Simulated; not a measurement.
## Ba₄Sb₂O: geometry relaxation

- system: Ba₄Sb₂O (I4/mmm, 7 atoms in the cell)
- method: DFT PBE, scalar-relativistic, plane waves, PAW, no spin polarisation

The structure derives from a Materials Project entry. It belongs to a series of runs on one base structure; here: Eu -> Ba on all its sites, cell and atoms relaxed.

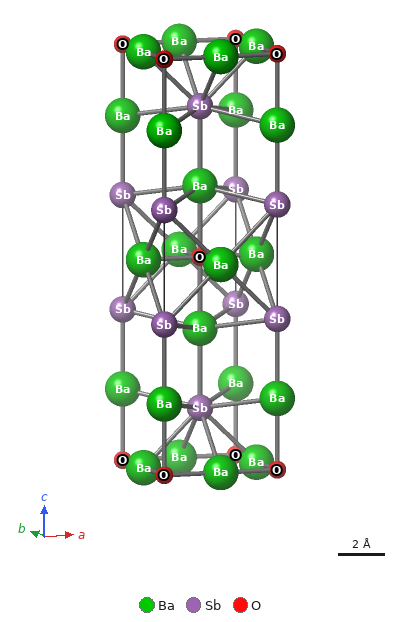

*The structure as given in the input (ball-and-stick view of the cell 2 times as large as that of the calculation, set on its symmetry axes, seen slightly off an axis). An atom can appear more than once, as a periodic image.*

**Input**
```yaml
crystal:
  lattice:
    - [-2.641061636, 2.641061636, 9.2072058042]
    - [2.641061636, -2.641061636, 9.2072058042]
    - [2.641061636, 2.641061636, -9.2072058042]
  atoms:
    - { symbol: Ba, position: [0.0, 0.5, 0.5] }
    - { symbol: Ba, position: [0.5, 0.0, 0.5] }
    - { symbol: Ba, position: [0.8285915892, 0.8285915892, 0.0] }
    - { symbol: Ba, position: [0.1714084108, 0.1714084108, 0.0] }
    - { symbol: Sb, position: [0.6375760852, 0.6375760852, 0.0] }
    - { symbol: Sb, position: [0.3624239148, 0.3624239148, 0.0] }
    - { symbol: O, position: [0.0, 0.0, 0.0] }
basis:
  ecutwfc: 420
kpoints:
  mp_grid: { grid: [8, 8, 8] }
hamiltonian:
  xc: pbe
scf:
  occupations: { method: gaussian, width: 0.02 }
output:
  forces: true
  stress: true
  eigenvalues: true
relax:
  adjacent_minimum: "off"
  f_tol: 0.01
  max_steps: 50
  cell: { stress_tol: 0.1 }
```

Run as:
```bash
dft run input.yaml --threads 8 --pin off --max-ram 14336MiB --backend cpu --events-out ev --progress --plain --runs-dir out
```

**Output**
```
basis.fft_grid_basis auto: the FFT boxes are laid along the combinations [[1, 0, 1], [0, 1, 1], [0, 0, 1]] of the cell's own vectors, 5.282, 5.282 and 9.936 Å long. The dense box has 36×36×72 points. Along the cell's own vectors, as sized, it would have 72×72×72, 4.00 times as many. Of the 16 symmetry operations that the crystal satisfies within crystal.symmetry.tolerance (time reversal apart; of a slab, those that keep its plane) the dense box along the cell's own vectors carries 16, and the one as laid loses 12 of those. basis.fft_grid_basis: typed keeps the cell's own vectors: state it where this run's energies or levels are differenced outside the engine with another run's, or held beside a run that keeps those vectors.
Engine: dft, aarch64-unknown-linux-gnu
Pseudopotentials: kind: paw
Pseudopotential: Ba, paw, valence charge 10, recommended cutoff 420 eV (normal), Ba.paw
Pseudopotential: Sb, paw, valence charge 15, recommended cutoff 420 eV (normal), Sb.paw
Pseudopotential: O, paw, valence charge 6, recommended cutoff 420 eV (normal), O.paw
Functional definition: PBE
  parameter kappa = 0.804
  parameter beta = 0.06672455060314922
  exchange = pbe_x(kappa = kappa, mu = beta*pi^2/3)
  correlation = pbe_c(beta = beta)
Crystal: 7 atoms, lattice volume = 256.889 Å³
Basis set: ecut = 420 eV, 5023 PW (Γ), FFT grids on a1+a3, a2+a3, a3, exchange–correlation on 72×72×144 points (8 copies of the dense FFT grid, shifted against one another)
Bands: 46, of which v1, the nominal top of the filled ones, is band 38 counted from 1 (37 counted from 0)
Symmetry: 16 space group operations
Space group: I4/mmm (ITA 139), of the structure as read, at distance tolerance 6.4e-5 Å
k-points: 59 of 512
Non-local potential: Ba, projectors of the file, l = 0: 3, l = 1: 2, l = 2: 2, l = 3: 2
Non-local potential: Sb, projectors of the file, l = 0: 2, l = 1: 2, l = 2: 2, l = 3: 2
Non-local potential: O, projectors of the file, l = 0: 2, l = 1: 2, l = 2: 1
PAW form: soft (Blöchl's): semilocal exchange-correlation on the pseudo side does not see the compensation charge
PAW one-centre angular grid: Ba, 194 points (default); XC on 64 Gauss nodes
PAW one-centre angular grid: Sb, 590 points (default); XC on 64 Gauss nodes
PAW one-centre angular grid: O, 110 points (default); XC on 64 Gauss nodes
Initial density: superposition of atomic densities (neutral atoms: chi_scale 0, normalization atom), corrected by the library's trained network
Initial wavefunctions: pseudopotential atomic-orbital guess
Functional: x = pbe(κ = 0.804, μ = 0.2195149727645171), c = pbe(β = 0.06672455060314922)
SCF iter   1: F=—  HF=-37342.877949 eV  |F-HF|=—  |Δ(HF+E_count)|=         —  Δρ=1.29e-3  dr2=8.44e-3  ethr=1.77e-3  ⟨swp⟩=12.3  Hψ=15529  notcnv=0  defer=3
preconditioner: auto → Resta (q_TF=auto, 2.227 Å⁻¹)  ε∞=3.3  [insulator: Δε(μ)=0.672 eV  Ē_g=10.394 eV  σ=0.020 eV  W_gap=1.00  n_scr=50 (ndim 8)  ℏωp=15.7 eV  f_vac=0.009  D(μ)=0.00/eV (n_scr^D=0)  ε∞_Penn≈3.3]
SCF iter   2: F=—  HF=-37342.877721 eV  |F-HF|=—  |Δ(HF+E_count)|=   2.28e-4  Δρ=8.27e-4  dr2=1.25e-3  ethr=1.11e-5  ⟨swp⟩=3.0  Hψ=5985  notcnv=0  defer=143
SCF iter   3: F=—  HF=-37342.877898 eV  |F-HF|=—  |Δ(HF+E_count)|=   1.78e-4  Δρ=3.51e-4  dr2=3.16e-4  ethr=1.64e-6  ⟨swp⟩=2.0  Hψ=3869  notcnv=0  defer=143
SCF iter   4: F=—  HF=-37342.878125 eV  |F-HF|=—  |Δ(HF+E_count)|=   2.26e-4  Δρ=1.91e-4  dr2=7.85e-5  ethr=4.16e-7  ⟨swp⟩=2.0  Hψ=3986  notcnv=0  defer=143
SCF iter   5: F=—  HF=-37342.878253 eV  |F-HF|=—  |Δ(HF+E_count)|=   1.29e-4  Δρ=5.10e-5  dr2=8.74e-6  ethr=1.03e-7  ⟨swp⟩=2.0  Hψ=3987  notcnv=0  defer=143
SCF iter   6: F=—  HF=-37342.878265 eV  |F-HF|=—  |Δ(HF+E_count)|=   1.16e-5  Δρ=1.03e-5  dr2=5.42e-7  ethr=1.15e-8  ⟨swp⟩=2.0  Hψ=3937  notcnv=0  defer=143
SCF iter   7: F=-37342.878266 eV  HF=-37342.878266 eV  |F-HF|=1.54e-8  |Δ(HF+E_count)|=   5.89e-7  Δρ=3.24e-6  dr2=2.94e-8  ethr=1.32e-10  ⟨swp⟩=12.1  Hψ=14052  notcnv=0
SCF 1 converged in 7 iterations: F = -37342.878266 eV  dr2 = 2.94e-8
  greatest PAW one-centre occupation: 0.995 electrons in one spin orbital (limit 2), on the Sb atom at site 5 (counted from 0), in its partial waves of l = 2
relax step   1: F+E_penalty+E_count = -37342.87826563 eV  Δ(F+E_penalty+E_count) = +0.000e0 eV  max|allowed force component| = 1.497e-3 eV/Å  Δτ_max = 0.0000 Å  P = +0.054 GPa  Ω = 256.889 Å³  (7 SCF iters, dr2 threshold 1.00e-7 eV, accepted)
Initial density: handed on by an earlier stage of this run
Initial wavefunctions: pseudopotential atomic-orbital guess (no wavefunctions were taken with the density)
iter 1 solved again at ethr=7.25e-7 eV; its pass at ethr=3.10e-3 eV (dr2=5.51e-4 eV) is discarded
SCF iter   1: F=—  HF=-37342.878212 eV  |F-HF|=—  |Δ(HF+E_count)|=         —  Δρ=5.61e-6  dr2=5.26e-8  ethr=7.25e-7  ⟨swp⟩=3.3  Hψ=21735  notcnv=0
eigensolver tolerance schedule: the retry pair's looser diagonalisation over-reported the residual by 10468.89 of it (diagonalisation noise at an unbounded share of the residual, at the tolerance the schedule requests for it); recorded, not acted on — ethr = c·dr2/N_el stays at c = 1.0e-1
preconditioner: auto → Resta (q_TF=auto, 2.227 Å⁻¹)  ε∞=3.3  [insulator: Δε(μ)=0.667 eV  Ē_g=10.396 eV  σ=0.020 eV  W_gap=1.00  n_scr=50 (ndim 8)  ℏωp=15.7 eV  f_vac=0.007  D(μ)=0.00/eV (n_scr^D=0)  ε∞_Penn≈3.3]
SCF iter   2: F=—  HF=-37342.878266 eV  |F-HF|=—  |Δ(HF+E_count)|=   5.36e-5  Δρ=1.81e-6  dr2=1.08e-8  ethr=6.92e-11  ⟨swp⟩=3.9  Hψ=7343  notcnv=0
SCF iter   3: F=—  HF=-37342.878266 eV  |F-HF|=—  |Δ(HF+E_count)|=   6.09e-9  Δρ=1.13e-6  dr2=5.45e-9  ethr=1.42e-11  ⟨swp⟩=2.0  Hψ=3009  notcnv=0
SCF iter   4: F=—  HF=-37342.878266 eV  |F-HF|=—  |Δ(HF+E_count)|=   8.23e-9  Δρ=5.55e-7  dr2=7.88e-10  ethr=7.17e-12  ⟨swp⟩=2.4  Hψ=4800  notcnv=0
SCF iter   5: F=-37342.878266 eV  HF=-37342.878266 eV  |F-HF|=1.67e-10  |Δ(HF+E_count)|=  9.46e-11  Δρ=3.77e-7  dr2=2.53e-10  ethr=1.00e-12  ⟨swp⟩=6.4  Hψ=10536  notcnv=0
SCF 2 converged in 5 iterations: F = -37342.878266 eV  dr2 = 2.53e-10
relax step   2: F+E_penalty+E_count = -37342.87826564 eV  Δ(F+E_penalty+E_count) = -1.185e-8 eV  max|allowed force component| = 1.493e-3 eV/Å  Δτ_max = 0.0000 Å  P = +0.054 GPa  Ω = 256.889 Å³  stress off target by 5.45e-2 GPa  SCF on the basis re-selected at this cell (its energy is not comparable with the rows above)  (5 SCF iters)
```

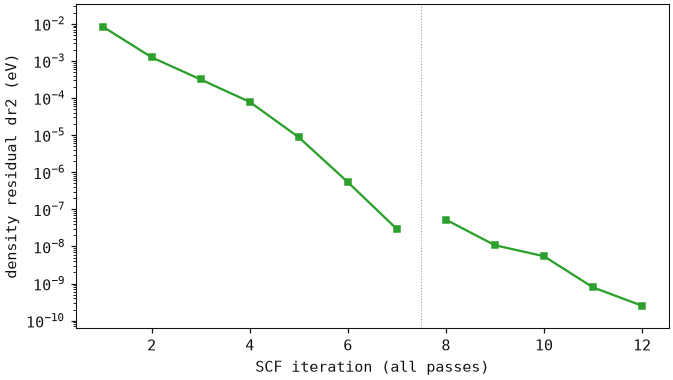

*Convergence of the self-consistent field: density residual dr2 against the SCF iteration. The dotted lines part the SCF passes of the relaxation: geometry steps, rejected trials and re-solves on a re-selected basis.*

The passes take 7 and 5 iterations.

```
basis re-selected at this cell: Δ(F+E_penalty+E_count) = -1.185e-8 eV, ΔP = +0.000 GPa vs the last step (what re-selecting the basis moved, of the pressure what is left beyond the Pulay correction that the steps carried, after the strain that the cell walked since its last selection, with what the two solves' SCF thresholds leave and, on support functions, any second-order correction that the steps lacked; it is no measure of the basis error at this ecutwfc). This SCF's stress stands 5.45e-2 GPa from its target on what of the cell is left free (relax.cell.stress_tol is 1.00e-1 GPa) and its largest allowed force component is 1.49e-3 eV/Å (relax.f_tol is 1.00e-2 eV/Å): within both
SCF converged after 5 iterations
Free energy (F): -37342.878266 eV
Harris-Foulkes:  -37342.878266 eV  (|F-HF|=1.67e-10)
Internal energy: -37342.878266 eV  (E = F + TS)
E sigma→0 (E₀):  -37342.878266 eV
Fermi energy:    8.101101 eV
--- Per-component energies (eV) ---
  E_band       = -576.576081
  E_kinetic    = 1264.470111
  E_local      = -5528.310283  (includes V_loc(G=0)·N_el)
  E_nonlocal   = 1001.945880
  E_hartree    = 2345.415223
  E_xc         = -1025.505487
  E_vxc        = -832.612417  (∫ρ·V_xc dr)
  E_paw        = -30214.640178  (= ΣΔE_a)
  E_vpaw       = -1172.902141  (= ΣTr[D̂ρ^β])
  E_aug_tail   = 0.002372  (compensation charges beyond the density's cutoff)
  E_ewald      = -5186.255903
  E_smearing   = -0.000000  (= −TS)
  E_closure    = -0.000000  (closes the sum)
  Σ components = -37342.878266   (vs F -37342.878266, Δ=0.00e0)
--- Forces (eV/Å), atoms counted from 1 ---
  atom   1  Ba     0.00000000    -0.00000000    -0.00000000
  atom   2  Ba     0.00000000     0.00000000    -0.00000000
  atom   3  Ba    -0.00000000    -0.00000000     0.00038958
  atom   4  Ba     0.00000000    -0.00000000    -0.00038958
  atom   5  Sb    -0.00000000    -0.00000000     0.00149316
  atom   6  Sb     0.00000000    -0.00000000    -0.00149316
  atom   7  O      0.00000000     0.00000000    -0.00000000
  max |Σ_I F_I| component: 6.56e-19 eV/Å
--- Stress (GPa, compression-positive) ---
        0.053867       0.000000       0.000000
        0.000000       0.053867      -0.000000
        0.000000      -0.000000       0.054503
  P = ⅓ Tr σ = 0.0541 GPa (0.541 kbar)
--- Band table (eV; the first three rows and the last of 59) ---
  k-point 0: bands = ["-20.2423", "-20.2283", "-19.6886", "-19.4886", "-19.4770", "-19.4769", "-19.4727", "-19.4669", "-19.4669", "-19.4669", "-19.4669", "-19.4653", "-19.4633", "-19.4220", "-9.0032", "-5.6203", "-5.5380", "-5.5380", "-5.4583", "-5.4419", "-5.4419", "-5.2806", "-5.2806", "-4.9209", "-4.7287", "-4.4332", "-4.4332", "-0.1355", "0.2888", "5.2438", "5.8363", "6.2134", "6.2134", "7.0830", "7.0830", "7.5268", "7.6863", "7.6863", "8.8456", "8.9440", "9.1074", "9.4250", "9.4385", "9.4385", "9.5785", "10.7720"]
  k-point 1: bands = ["-20.2405", "-20.2286", "-19.6706", "-19.4946", "-19.4770", "-19.4769", "-19.4727", "-19.4683", "-19.4669", "-19.4669", "-19.4666", "-19.4646", "-19.4636", "-19.4319", "-9.1123", "-5.6254", "-5.5071", "-5.4594", "-5.4563", "-5.4400", "-5.4156", "-5.2732", "-5.2110", "-4.9128", "-4.7430", "-4.5049", "-4.4066", "-0.0292", "0.2978", "5.1681", "5.9152", "5.9738", "6.0157", "6.7639", "7.0419", "7.0739", "7.3490", "7.4977", "8.8769", "9.2878", "9.4495", "9.4900", "9.6803", "9.8130", "10.1714", "11.0771"]
  k-point 2: bands = ["-20.2366", "-20.2296", "-19.6273", "-19.5196", "-19.4766", "-19.4766", "-19.4725", "-19.4707", "-19.4670", "-19.4669", "-19.4660", "-19.4642", "-19.4615", "-19.4456", "-9.3547", "-5.6086", "-5.5148", "-5.5020", "-5.4120", "-5.4033", "-5.3873", "-5.3319", "-4.8817", "-4.8753", "-4.7764", "-4.4818", "-4.3387", "0.1727", "0.2636", "4.9922", "5.2811", "5.3867", "6.4049", "6.4850", "6.5693", "6.8998", "7.0643", "7.1586", "9.1017", "9.5377", "9.9186", "9.9637", "10.5709", "10.5800", "10.6534", "11.1905"]
  k-point 58: bands = ["-20.2393", "-20.2312", "-19.6891", "-19.4886", "-19.4769", "-19.4769", "-19.4727", "-19.4671", "-19.4671", "-19.4668", "-19.4668", "-19.4659", "-19.4624", "-19.4220", "-9.0028", "-5.6449", "-5.5681", "-5.5681", "-5.3853", "-5.3707", "-5.3707", "-5.3212", "-5.3212", "-4.9830", "-4.7286", "-4.4337", "-4.4337", "-0.0031", "0.1845", "5.2514", "6.0265", "6.2128", "6.2128", "6.9636", "6.9636", "6.9894", "7.7672", "7.7672", "8.4346", "8.9470", "8.9719", "9.8906", "10.2477", "10.2477", "10.2678", "10.4397"]
--- Relaxed structure (1 steps of the walk, 1 accepted, 1 SCFs on fresh bases) ---
  F+E_penalty+E_count = -37342.87826564 eV   max|allowed force component| = 1.493e-3 eV/Å   (the final SCF, on the basis selected at the relaxed cell)
  cell:  # Å, volume = 256.8886 Å³
    - [-2.641061636, 2.641061636, 9.2072058042]
    - [2.641061636, -2.641061636, 9.2072058042]
    - [2.641061636, 2.641061636, -9.2072058042]
  atoms:
    - { symbol: Ba, position: [0.0, 0.5, 0.5] }
    - { symbol: Ba, position: [0.5, 0.0, 0.5] }
    - { symbol: Ba, position: [0.8285915892000001, 0.8285915892000001, 0.0] }
    - { symbol: Ba, position: [0.17140841080000002, 0.17140841080000002, 0.0] }
    - { symbol: Sb, position: [0.6375760852000001, 0.6375760852000001, 0.0] }
    - { symbol: Sb, position: [0.3624239148000001, 0.3624239148000001, 0.0] }
    - { symbol: O, position: [0.0, 0.0, 0.0] }
```

**Trajectory as extended XYZ (Å, eV, eV/Å), 2 frames, from step=1 to step=2**
```
7
Lattice="-2.6411 2.6411 9.2072 2.6411 -2.6411 9.2072 2.6411 2.6411 -9.2072" Properties=species:S:1:pos:R:3:forces:R:3 step=1 energy=-37342.87827 pressure_GPa=0.05
Ba    2.6411    0.0000    0.0000    0.0000   0.0000   0.0000
Ba    0.0000    2.6411    0.0000    0.0000   0.0000   0.0000
Ba    0.0000    0.0000   15.2580    0.0000   0.0000   0.0003
Ba    0.0000    0.0000    3.1564    0.0000   0.0000  -0.0003
Sb    0.0000    0.0000   11.7406    0.0000   0.0000   0.0015
Sb    0.0000    0.0000    6.6738    0.0000   0.0000  -0.0015
O     0.0000    0.0000    0.0000    0.0000   0.0000   0.0000
7
Lattice="-2.6411 2.6411 9.2072 2.6411 -2.6411 9.2072 2.6411 2.6411 -9.2072" Properties=species:S:1:pos:R:3:forces:R:3 step=2 energy=-37342.87827 pressure_GPa=0.05
Ba    2.6411    0.0000    0.0000    0.0000   0.0000   0.0000
Ba    0.0000    2.6411    0.0000    0.0000   0.0000   0.0000
Ba    0.0000    0.0000   15.2580    0.0000   0.0000   0.0004
Ba    0.0000    0.0000    3.1564    0.0000   0.0000  -0.0004
Sb    0.0000    0.0000   11.7406    0.0000   0.0000   0.0015
Sb    0.0000    0.0000    6.6738    0.0000   0.0000  -0.0015
O     0.0000    0.0000    0.0000    0.0000   0.0000   0.0000
```

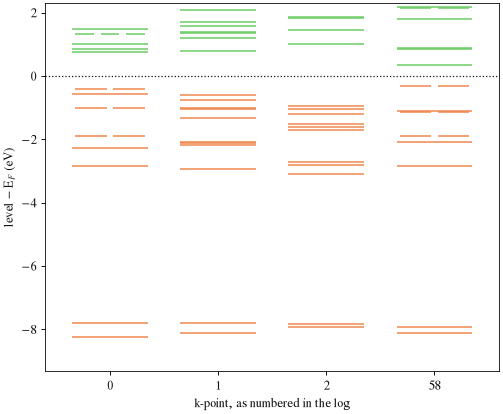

*Kohn–Sham levels near the Fermi level (dotted) at the few k-points that the log prints; levels within 0.02 eV of each other stand side by side.*

Among these points the highest filled and lowest empty levels are 0.67 eV apart, which is the gap on the mesh.

**Summary**

| quantity | value |
| --- | --- |
| outcome | converged |
| space group (tolerance 0.01 Å) | I4/mmm (139) |
| electrons treated | 76 |
| free energy | −37342.8783 eV |
| Fermi energy | 8.101 eV |
| gap on the k-point mesh | 0.67 eV |
| pressure | 0.05 GPa |
| final volume | 256.89 Å³ |
| largest force (length of the vector) at the end | 0.001 eV/Å |
| final cell | a = 9.936 Å, b = 9.936 Å, c = 9.936 Å, α = 149.17°, β = 149.17°, γ = 44.16° |
| hardware | 8 threads of Arm Neoverse V2, 24 GiB of memory available, shared host |
| wall time | 11 s (CPU time 85 s) |
| peak memory | 1.2 GiB |
